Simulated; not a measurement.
## Single-point calculation, with input and output: B31N32 (charge −2) (part 3 of 3)

B31N32 (defect cell, 63 atoms in the cell, total charge −2); DFT PBE, scalar-relativistic, plane waves, PAW, spin-polarised; cutoff 420 eV, 2×2×2 k-mesh, Gaussian smearing of 0.05 eV, collinear spins. The structure derives from a Materials Project entry.

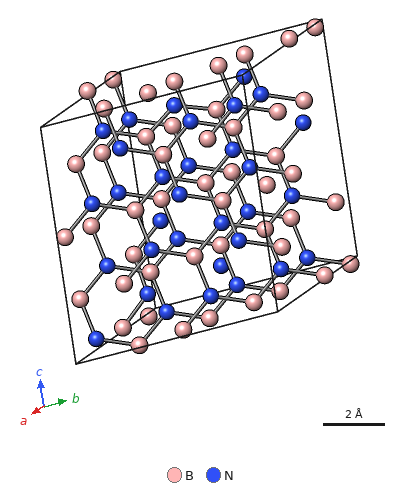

The structure (ball-and-stick view of the cell of the calculation, seen slightly off an axis). An atom can appear more than once, as a periodic image.

Output, continued:
```
  k-point 2 ↑: bands = ["-13.9553", "-13.8854", "-13.3360", "-13.3293", "-13.0652", "-12.8490", "-12.3286", "-12.2853", "-12.2828", "-12.2791", "-12.2769", "-12.0048", "-11.8772", "-11.8282", "-11.3249", "-11.2617", "-11.2371", "-11.1861", "-11.1727", "-11.1616", "-11.1437", "-11.1175", "-10.6506", "-10.6465", "-10.5849", "-10.3904", "-10.3612", "-10.1550", "-9.7751", "-8.7405", "-8.3428", "-8.3300", "-4.9843", "-4.9539", "-4.9235", "-4.8937", "-4.7566", "-4.7506", "-4.2266", "-4.1777",
      "-4.1169", "-4.0114", "-3.7807", "-3.6850", "-3.3975", "-3.2659", "-3.1142", "-3.1097", "-3.0577", "-3.0018", "-2.9976", "-2.9901", "-2.9862", "-2.3792", "-2.1724", "-2.1220", "-1.7983", "-1.7514", "-1.7387", "-1.6153", "-1.4561", "-1.4309", "-1.4033", "-1.3785", "-1.2328", "-0.7703", "-0.7532", "-0.7498", "-0.7345", "-0.7297", "-0.6971", "-0.6914", "-0.6342", "-0.6312", "-0.5011", "-0.3828", "-0.3249", "-0.3116", "-0.1528", "-0.0959",
      "-0.0319", "-0.0117", "0.2711", "0.3614", "0.4213", "0.4661", "0.5135", "0.5257", "0.5487", "0.5812", "0.6563", "0.7767", "0.8394", "0.9177", "0.9660", "0.9894", "1.0886", "1.1879", "1.4161", "1.4719", "1.5571", "1.5671", "1.6168", "1.6481", "1.8488", "1.9149", "2.0390", "2.0928", "2.1272", "2.1712", "2.3316", "2.3806", "2.4682", "2.5232", "2.6351", "2.7052", "3.0538", "3.2415", "3.2801", "3.3196",
      "3.3320", "3.8735", "4.0584", "4.7724", "4.7953", "4.8918", "6.0664", "6.3161", "8.3695", "8.3908", "8.6774", "8.7238", "8.7752", "8.8558", "9.1529", "9.2585", "9.4157", "9.4624", "9.6882", "9.7400", "9.7432", "9.8353", "9.9350", "10.5312", "10.7132", "10.8263", "10.8383", "10.9341", "10.9846", "11.1214", "11.3446", "11.3924", "11.7558", "11.9072", "12.0521", "12.3191", "12.3605", "12.3947", "12.5990", "13.1744",
      "13.2624", "13.3111", "13.4295", "13.6158", "13.6966", "14.0732", "14.1081", "14.1160", "14.2664", "14.4798", "14.5303", "14.5395", "14.6812", "14.8046", "14.8721", "14.8871", "14.9963", "15.0875", "15.1280", "15.2190", "15.2672", "15.3217", "15.3425", "15.3736", "15.4623", "15.5442", "15.6580", "15.7472", "15.8123", "15.8352", "15.9433", "16.0402"]
  k-point 7 ↓: bands = ["-14.2147", "-13.2304", "-13.1102", "-13.1002", "-13.0657", "-13.0634", "-13.0127", "-12.9994", "-12.3327", "-12.1841", "-12.1832", "-11.7740", "-11.7685", "-11.2847", "-11.2801", "-11.2560", "-11.2366", "-11.2194", "-11.2034", "-11.1140", "-11.1051", "-11.0770", "-10.9663", "-10.4469", "-10.4463", "-10.2450", "-10.1990", "-10.1713", "-10.1702", "-8.4632", "-8.1031", "-8.0988", "-5.4406", "-5.4379", "-5.4372", "-4.3376", "-4.3373", "-4.1692", "-4.1652", "-4.1630",
      "-4.1526", "-4.1454", "-4.1363", "-4.1320", "-3.1313", "-2.9794", "-2.9783", "-2.6634", "-2.6619", "-2.4429", "-2.4425", "-2.4179", "-2.4170", "-2.4111", "-2.3933", "-2.3921", "-1.7568", "-1.6495", "-1.6478", "-1.6369", "-1.6356", "-1.6144", "-1.6133", "-1.5288", "-1.5269", "-1.0891", "-1.0838", "-1.0804", "-0.9629", "-0.9015", "-0.6854", "-0.6735", "-0.6731", "-0.6553", "-0.6077", "-0.5726", "-0.4544", "-0.3916", "-0.3599", "-0.2437",
      "-0.2198", "-0.1496", "-0.0629", "-0.0559", "0.4872", "0.4927", "0.5152", "0.5158", "0.5208", "0.5247", "0.5658", "0.7212", "0.7269", "0.7544", "0.8168", "0.9474", "1.1386", "1.2961", "1.6607", "1.8096", "1.8173", "1.9713", "2.0119", "2.1303", "2.1406", "2.2617", "2.2737", "2.2885", "2.3502", "2.4004", "2.4021", "2.5463", "2.5472", "2.6277", "2.8611", "2.8728", "3.1582", "3.1776", "3.2586", "3.2947",
      "3.3355", "3.3563", "4.3915", "4.6986", "4.7266", "5.1001", "7.1100", "7.1142", "8.2821", "8.3101", "8.3240", "9.1538", "9.2073", "9.2130", "9.2920", "9.3086", "9.3245", "9.3329", "9.4343", "9.4543", "10.0163", "10.0203", "10.3901", "10.3938", "10.4024", "10.6619", "10.6735", "10.8457", "10.8881", "11.0485", "11.1657", "11.1831", "11.7302", "12.1852", "12.2104", "12.2402", "12.4067", "12.4247", "12.4802", "12.7554",
      "13.2553", "13.2654", "13.3828", "13.4716", "13.5458", "13.6396", "14.0600", "14.0846", "14.1490", "14.1499", "14.2676", "14.3462", "14.3937", "14.3978", "14.4519", "14.4996", "14.5312", "14.6735", "14.7298", "14.7405", "14.9339", "15.0825", "15.0910", "15.4406", "15.5813", "15.5862", "15.6047", "15.6303", "15.6935", "15.7041", "15.7392", "15.8108"]
--- Löwdin populations: 63 sites ---
  site symbol       q [e]    m [muB]
     0      B      2.5915    -0.0003
     1      B      2.6546     0.0007
     2      B      2.5952    -0.0003
     3      B      2.6943    -0.0106
     4      B      2.6059    -0.0001
     5      B      2.6574    -0.0015
     6      B      2.6096    -0.0001
     7      B      2.6545     0.0007
     8      B      2.6080    -0.0001
     9      B      2.6561     0.0007
    10      B      2.6117    -0.0001
    11      B      2.6937    -0.0110
    12      B      2.5936    -0.0003
    13      B      2.6490    -0.0024
    14      B      2.6059    -0.0001
    15      B      2.5895    -0.0003
    16      B      2.6938    -0.0111
    17      B      2.6059    -0.0001
    18      B      2.6945    -0.0106
    19      B      2.5952    -0.0003
    20      B      2.6953    -0.0108
    21      B      2.6117    -0.0001
    22      B      2.6568    -0.0015
    23      B      2.6059    -0.0001
    24      B      2.6489    -0.0024
    25      B      2.6140    -0.0001
    26      B      2.6574    -0.0015
    27      B      2.5915    -0.0003
    28      B      2.6481    -0.0025
    29      B      2.6080    -0.0001
    30      B      2.6954    -0.0108
    31      N      5.3639     0.0075
    32      N      5.3425    -0.0001
    33      N      5.3642     0.0076
    34      N      5.3480    -0.0000
    35      N      5.3609     0.0003
    36      N      5.3456    -0.0001
    37      N      5.3541     0.0163
    38      N      5.3491    -0.0000
    39      N      5.3642     0.0076
    40      N      5.3423    -0.0001
    41      N      5.3532     0.0017
    42      N      5.3478    -0.0000
    43      N      5.3945     0.3129
    44      N      5.3401    -0.0001
    45      N      5.3537     0.0168
    46      N      5.3456    -0.0001
    47      N      5.3438    -0.0001
    48      N      5.3941     0.3133
    49      N      5.3455    -0.0001
    50      N      5.3609     0.0003
    51      N      5.3480    -0.0000
    52      N      5.3538     0.0165
    53      N      5.3478    -0.0000
    54      N      5.3612     0.0003
    55      N      5.3455    -0.0001
    56      N      5.3537     0.0168
    57      N      5.3454    -0.0001
    58      N      5.3541     0.0162
    59      N      5.3425    -0.0001
    60      N      5.3910     0.3219
    61      N      5.3423    -0.0001
    62      N      5.3538     0.0165
  spilling = 0.007663 (of n_electrons = 255.000000)
--- Bader charges: 63 sites ---
  site symbol  charge [e]  shift [e]    m [muB]
     0      B      2.2199     0.0005    -0.0001
     1      B      2.1973     0.0005     0.0009
     2      B      2.2191     0.0005    -0.0001
     3      B      2.1949     0.0005    -0.0007
     4      B      2.2152     0.0005     0.0000
     5      B      2.2015     0.0005    -0.0005
     6      B      2.2143     0.0005     0.0000
     7      B      2.1971     0.0005     0.0009
     8      B      2.2143     0.0005     0.0000
     9      B      2.1971     0.0005     0.0009
    10      B      2.2134     0.0005     0.0000
    11      B      2.1951     0.0005    -0.0008
    12      B      2.2190     0.0005    -0.0001
    13      B      2.1969     0.0005    -0.0010
    14      B      2.2152     0.0005     0.0000
    15      B      2.2207     0.0005    -0.0001
    16      B      2.1952     0.0005    -0.0008
    17      B      2.2152     0.0005     0.0000
    18      B      2.1949     0.0005    -0.0007
    19      B      2.2190     0.0005    -0.0001
    20      B      2.1949     0.0005    -0.0008
    21      B      2.2135     0.0005     0.0000
    22      B      2.2017     0.0005    -0.0005
    23      B      2.2151     0.0005     0.0000
    24      B      2.1968     0.0005    -0.0010
    25      B      2.2125     0.0005     0.0000
    26      B      2.2015     0.0005    -0.0005
    27      B      2.2199     0.0005    -0.0001
    28      B      2.1972     0.0005    -0.0010
    29      B      2.2143     0.0005     0.0000
    30      B      2.1946     0.0005    -0.0008
    31      N     -2.2467     0.0004     0.0036
    32      N     -2.2245     0.0005    -0.0005
    33      N     -2.2469     0.0004     0.0037
    34      N     -2.2298     0.0005    -0.0001
    35      N     -2.2443     0.0004     0.0000
    36      N     -2.2286     0.0005    -0.0003
    37      N     -2.2257     0.0005     0.0163
    38      N     -2.2313     0.0005    -0.0001
    39      N     -2.2467     0.0004     0.0037
    40      N     -2.2252     0.0005    -0.0005
    41      N     -2.2368     0.0004     0.0002
    42      N     -2.2306     0.0005    -0.0001
    43      N     -1.9058     0.0005     0.2978
    44      N     -2.2231     0.0005    -0.0007
    45      N     -2.2250     0.0005     0.0169
    46      N     -2.2285     0.0005    -0.0003
    47      N     -2.2253     0.0005    -0.0004
    48      N     -1.9060     0.0005     0.2983
    49      N     -2.2285     0.0005    -0.0003
    50      N     -2.2444     0.0004     0.0000
    51      N     -2.2298     0.0005    -0.0001
    52      N     -2.2252     0.0005     0.0165
    53      N     -2.2306     0.0005    -0.0001
    54      N     -2.2446     0.0004     0.0000
    55      N     -2.2284     0.0005    -0.0003
    56      N     -2.2251     0.0005     0.0168
    57      N     -2.2292     0.0005    -0.0004
    58      N     -2.2257     0.0005     0.0163
    59      N     -2.2245     0.0005    -0.0005
    60      N     -1.9003     0.0005     0.3063
    61      N     -2.2252     0.0005    -0.0005
    62      N     -2.2251     0.0005     0.0165
  estimated error of the sums over rays = 4.2e-4 e
```

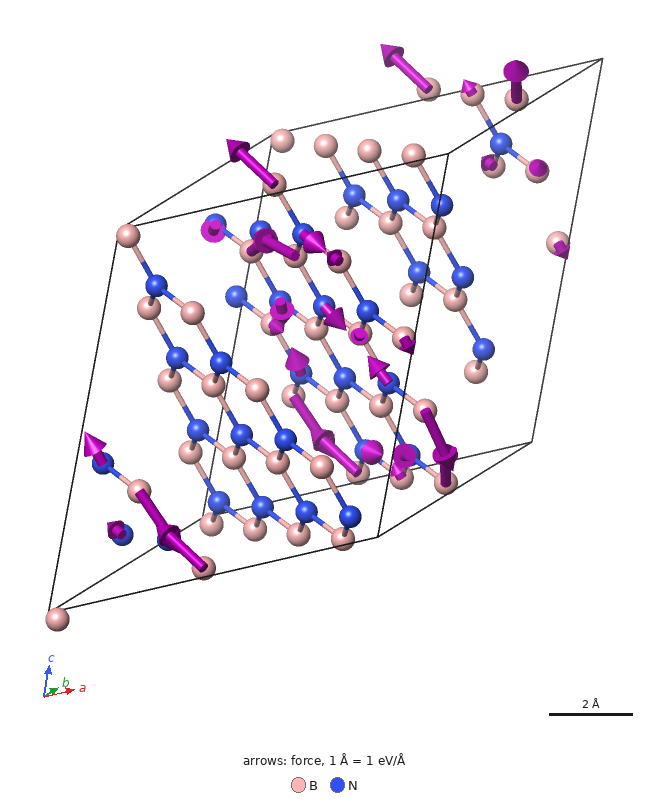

Forces on the atoms as pink arrows (ball-and-stick view of the cell of the calculation, seen slightly off an axis); the smallest are left out. The largest act on B31 (1.86 eV/Å); B19 (1.84 eV/Å); B21 (1.83 eV/Å); B4, B12 (1.83 eV/Å), among others. Atoms are counted from 1 in the order of the input and aren't labelled in the picture. The geometry is not a stationary point of this energy.

Time and hardware: the run behind this (63 atoms in its input) needed 5.3 min (wall time) on 4 threads of Arm Neoverse V1, with a peak memory of 3.4 GiB. Launch command: `dft run input.yaml --threads 4 --pin off --max-ram 10240MiB --backend cpu --events-out ev --progress --plain --runs-dir out`. The host was shared with other jobs. The program was a development build.
